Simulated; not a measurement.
# A series of single points on SnS

System: SnS (F-43m, 2 atoms in the cell).
Method: Kohn-Sham DFT of a periodic cell, HSE06, built-in PAW, no spin polarisation.

The 6 runs differ only in the geometry, by an even scaling of the cell at fixed fractional positions. The structure derives from a Materials Project entry.

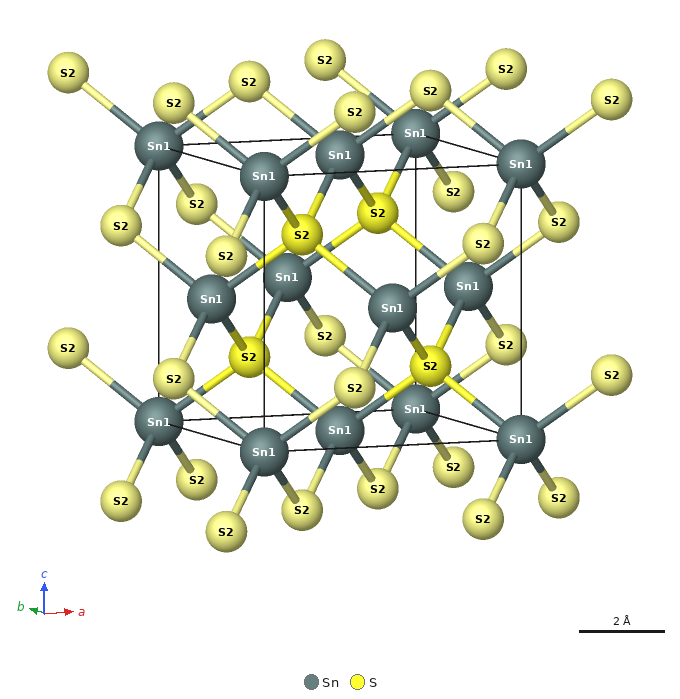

Figure 1. The structure of run 4 (ball-and-stick view of the cell 4 times as large as that of the calculation, set on its symmetry axes, seen slightly off an axis; neighbours outside the cell are drawn fainter; atoms are numbered from 1 in the order of the input).

### Input of run 4
```yaml
crystal:
  lattice:
    - [0.0, 3.2867660871, 3.2867660871]
    - [3.2867660871, 0.0, 3.2867660871]
    - [3.2867660871, 3.2867660871, 0.0]
  atoms:
    - { symbol: Sn, position: [0.0, 0.0, 0.0] }
    - { symbol: S, position: [0.25, 0.25, 0.25] }
hamiltonian:
  xc: hse06
  pseudopotentials: { kind: paw }
kpoints:
  mp_grid: { grid: [4, 4, 4] }
scf:
  occupations: { method: fermi_dirac, width: 0.05 }
output:
  forces: true
  stress: true
  eigenvalues: true
```

Lattice vectors (Å) and fractional positions of run 4:
```
   0.000000    3.286766    3.286766
   3.286766    0.000000    3.286766
   3.286766    3.286766    0.000000
Sn  0.000000  0.000000  0.000000
S   0.250000  0.250000  0.250000
```

Run 3 differs from it as follows:
```diff
-    - [0.0, 3.2867660871, 3.2867660871]
-    - [3.2867660871, 0.0, 3.2867660871]
-    - [3.2867660871, 3.2867660871, 0.0]
+    - [0.0, 3.265142, 3.265142]
+    - [3.265142, 0.0, 3.265142]
+    - [3.265142, 3.265142, 0.0]
```

### Results, with one run withheld

| run | volume per atom (Å³) | free energy per atom, from the lowest run given (meV) | pressure (GPa) | gap on the mesh (eV) |
| --- | --- | --- | --- | --- |
| 1 | 33.418 | 1.80 | 0.82 | 0.40 |
| 2 | 34.114 | 0.00 | 0.02 | 0.48 |
| 3 | 34.810 | ? | ? | ? |
| 4 | 35.506 | 6.16 | −1.39 | 0.64 |
| 5 | 36.203 | 13.53 | −2.00 | 0.70 |
| 6 | 36.899 | 23.42 | −2.55 | 0.77 |

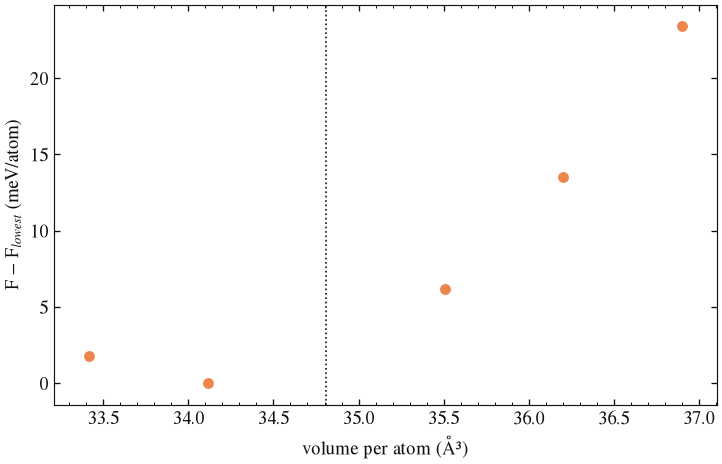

Figure 2. Free energy per atom of the runs given; the dotted line marks run 3.

Fit the runs given and predict run 3.

A cubic polynomial in V^(−2/3) (the Birch–Murnaghan form), fitted to the 5 runs given, misses them by under 0.01 meV per atom. With x = V^(−2/3) − 0.09313 Å⁻², it reads F = 3.679 − 3848.1 x + 1.0094e+06 x² − 1.4701e+06 x³ (meV per atom). At run 3 it gives 1.56 meV per atom, and the run itself gives 1.54. The slope of the fit gives a pressure −dF/dV of −0.72 GPa there, and the run prints −0.72 GPa. The fit has its minimum at 34.128 Å³ per atom, where V d²F/dV² gives 37.7 GPa: the bulk modulus at this level, since symmetry fixes the shape and the positions. The gap on the mesh goes, without turning, from 0.40 eV in run 1 to 0.77 eV in run 6; run 3 has 0.56 eV. These are gaps of this functional on this mesh, which can miss the band edges; they aren't the measured gap.

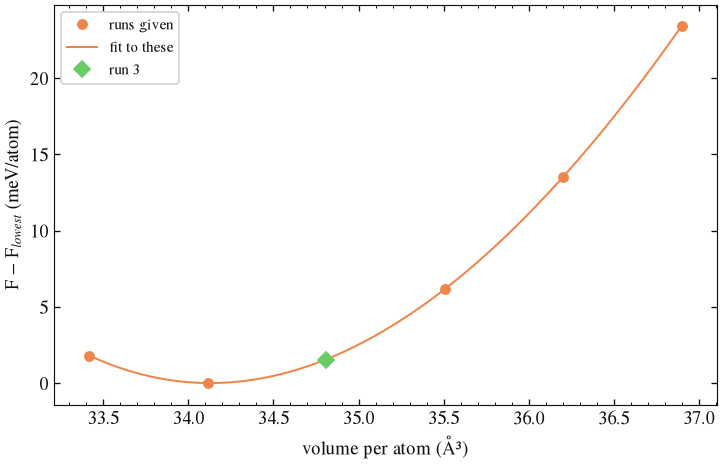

Figure 3. The fit and the withheld run.

### Output, shortened to warnings, some set-up lines, iterations and results (run 3)
```
Warning: output.stress: scf.convergence.dr2_threshold = 1e-7 eV (the SCF's general default) is looser than the 2e-10 eV advised for a printed stress (1e-10 eV for each atom of the cell: 2). What an SCF threshold leaves in a stress goes as its square root, and in the free energy as the threshold itself, and one threshold admits the most on a small cell: of the crystals measured, under no hybrid …
Warning: output.stress: scf.exx.energy_threshold = 1e-6 eV is looser than the 2e-8 eV advised for a stress under a hybrid functional (1e-8 eV for each atom of the cell: 2). Every SCF of the exchange loop can meet its threshold on dr2 while the loop round them stops early: no threshold on dr2 bounds what that leaves in the stress. Set scf.exx.energy_threshold to 2e-8 eV or tighter. The threshold …
Basis set: ecut = 420 eV, 1363 PW (Γ), exchange–correlation on 64×64×64 points (8 copies of the dense FFT grid, shifted against one another)
Symmetry: 24 space group operations
k-points: 8 of 64 (time reversal used)
Initial density: superposition of atomic densities (neutral atoms: chi_scale 0, normalization atom), corrected by the library's trained network
[...]
SCF iter   1: F=—  HF=-6926.636513 eV  |F-HF|=—  |Δ(HF+E_count)|=         —  Δρ=1.79e-3  dr2=5.76e-3  ethr=1.77e-3  ⟨swp⟩=10.4  Hψ=512  notcnv=0
SCF iter   2: F=—  HF=-6926.637616 eV  |F-HF|=—  |Δ(HF+E_count)|=   1.10e-3  Δρ=1.33e-3  dr2=2.00e-3  ethr=2.88e-5  ⟨swp⟩=5.4  Hψ=332  notcnv=0  defer=6
SCF iter   3: F=—  HF=-6926.637417 eV  |F-HF|=—  |Δ(HF+E_count)|=   2.00e-4  Δρ=4.50e-4  dr2=2.47e-4  ethr=1.00e-5  ⟨swp⟩=3.4  Hψ=224  notcnv=0  defer=1
SCF iter   4: F=—  HF=-6926.637805 eV  |F-HF|=—  |Δ(HF+E_count)|=   3.88e-4  Δρ=1.10e-4  dr2=1.69e-5  ethr=8.61e-8  ⟨swp⟩=2.5  Hψ=461  notcnv=0
SCF iter   5: F=—  HF=-6926.637824 eV  |F-HF|=—  |Δ(HF+E_count)|=   1.96e-5  Δρ=4.02e-5  dr2=1.06e-6  ethr=8.43e-8  ⟨swp⟩=3.4  Hψ=233  notcnv=0
[... 11 lines ...]
SCF iter   1: F=—  HF=-6931.031944 eV  |F-HF|=—  |Δ(HF+E_count)|=         —  Δρ=4.89e-5  dr2=2.89e-6  ethr=1.33e-6  ⟨swp⟩=5.4  Hψ=289  notcnv=0
SCF iter   2: F=—  HF=-6931.031945 eV  |F-HF|=—  |Δ(HF+E_count)|=   1.12e-6  Δρ=2.28e-5  dr2=3.97e-7  ethr=1.22e-8  ⟨swp⟩=4.2  Hψ=257  notcnv=0  defer=1
SCF iter   3: F=—  HF=-6931.031945 eV  |F-HF|=—  |Δ(HF+E_count)|=   7.71e-8  Δρ=1.36e-5  dr2=2.92e-7  ethr=1.97e-9  ⟨swp⟩=4.1  Hψ=251  notcnv=0  defer=1
SCF iter   4: F=-6931.031945 eV  HF=-6931.031945 eV  |F-HF|=2.08e-9  |Δ(HF+E_count)|=   1.01e-7  Δρ=2.09e-6  dr2=5.88e-9  ethr=1.39e-9  ⟨swp⟩=3.2  Hψ=211  notcnv=0  defer=1
SCF 3 converged in 4 iterations: F = -6931.031945 eV  dr2 = 5.88e-9
  Residual-converged pass: ⟨swp⟩=4.0  Hψ=299  notcnv=0  max |occ|·‖R‖ = 2.2e-6 eV (tolerance 2.4e-6 eV)  dr2=4.81e-9  dr2_onsite=5.67e-10  max |Δocc| = 5.0e-11
hybrid outer 2: dexx = +1.200e-6 eV, tail = 2.12e-8 eV, Δε = 3.54e-3 eV (about 1.05e-4 eV left of the loop's levels)
hybrid SCF converged: 2 outer / 10 inner (+8 warm-up), last move |dexx| = 1.20e-6 eV, tail = 2.12e-8 eV
Stability not checked: this state was not tested for a lower state beside it, because the functional holds exact exchange (a hybrid, or Hartree-Fock), whose exchange loop this test does not read (fock_operator; see scf.lower_state_search)
Free energy (F): -6931.031945 eV
Frozen-core exchange: fock
Harris-Foulkes:  -6931.031945 eV  (|F-HF|=2.08e-9)
Internal energy: -6931.031625 eV  (E = F + TS)
E sigma→0 (E₀):  -6931.031785 eV
Entropy (-TS):   -0.000319 eV (-0.160 meV/atom)
Fermi energy:    4.912690 eV
--- Per-component energies (eV) ---
  E_band       = -206.836130
  E_kinetic    = 288.618712
  E_local      = -1432.857917  (includes V_loc(G=0)·N_el)
  E_nonlocal   = -5.574862
  E_hartree    = 755.957319
  E_xc         = -378.373718
  E_vxc        = -146.426441  (∫ρ·V_xc dr)
  E_exx        = -47.022007  (= α·E_x^exact, valence–valence)
  E_paw        = -4790.660189  (= ΣΔE_a)
  E_vpaw       = -328.464923  (= ΣTr[D̂ρ^β])
  E_aug_tail   = 0.000001  (compensation charges beyond the density's cutoff)
  E_ewald      = -1321.284484
  E_core_change = 0.165524  (= ΣΔE_core)
  E_smearing   = -0.000319  (= −TS)
  E_closure    = -0.000006  (closes the sum)
  Σ components = -6931.031945   (vs F -6931.031945, Δ=0.00e0)
--- Forces (eV/Å), atoms counted from 1 ---
  atom   1  Sn    -0.00000000     0.00000000     0.00000000
  atom   2  S      0.00000000    -0.00000000    -0.00000000
  max |Σ_I F_I| component: 3.33e-16 eV/Å
--- Stress (GPa, compression-positive) ---
       -0.717665       0.000000      -0.000000
       -0.000000      -0.717665       0.000000
       -0.000000       0.000000      -0.717665
  P = ⅓ Tr σ = -0.7177 GPa (-7.177 kbar)
```

The program warns: the exchange loop's threshold is looser than advised for the stress; the SCF threshold is looser than advised for the printed stress.

Time and hardware: 6 timed runs behind this (HSE06 single point; inputs of 2 atoms) took 6.7 to 8.9 s of wall time each (median 7.9 s), on one NVIDIA H100 GPU, with 2 threads of AMD EPYC 7R13 (Zen 3). The hosts were shared, and the program was a development build.
